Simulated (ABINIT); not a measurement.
System: GeS$_{2}$, space group P4_2/nmc (No. 137), 6 atoms in the cell.

```cif
data_structure
_symmetry_space_group_name_H-M 'P4_2/nmc:1'
_symmetry_Int_Tables_number 137
_cell_length_a 3.4873
_cell_length_b 3.4873
_cell_length_c 11.3804
_cell_angle_alpha 90.000
_cell_angle_beta 90.000
_cell_angle_gamma 90.000
_cell_volume 138.40
loop_
_atom_site_label
_atom_site_type_symbol
_atom_site_symmetry_multiplicity
_atom_site_Wyckoff_symbol
_atom_site_fract_x
_atom_site_fract_y
_atom_site_fract_z
_atom_site_occupancy
Ge1 Ge 2 b 0.50000 0.50000 0.00000 1
S1 S 4 d 0.50000 0.00000 0.12346 1
```

Method: LDA, JTH PAW LDA v2.0, no spin polarisation, no spin-orbit coupling, 8×8×3 k mesh, 599 eV cutoff (ABINIT 10.8.3 (patched build)).

Predict the main features of the band structure. The path is Γ–X–M–Γ–Z–R–A–Z.

The bands leave a gap. The gap along this path is 0.88 eV and indirect, from the valence-band top between Γ and X to the conduction-band bottom at Γ; the smallest direct gap is 1.14 eV, at Γ. At X the top valence band lies only 0.02 eV lower. The top valence band spans 1.9 eV and the lowest conduction band 2.0 eV. The direct gaps are 1.82 eV at Z, 1.48 eV at X and 1.62 eV at R.

Spin-orbit coupling is left out, which matters for Ge. LDA, GGA and most meta-GGA functionals understate gaps. Most measured crystals of this composition in the Crystallography Open Database have another space group (No. 14).

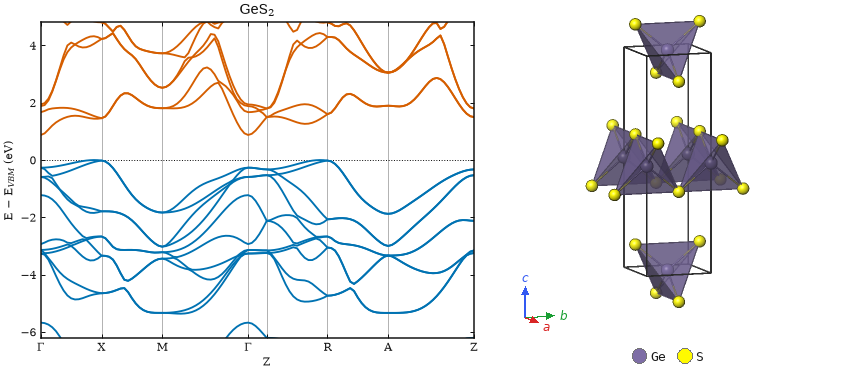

Band structure, beside the structure. Energies are counted from the top of the valence band. The path runs straight from each named point to the next.

Run time: the LDA band structure behind this (6 atoms in its input) took 10 min of wall time on one thread of Arm Neoverse V2. The command was `abinit run.abi > log 2>&1`. The host was shared with other jobs.
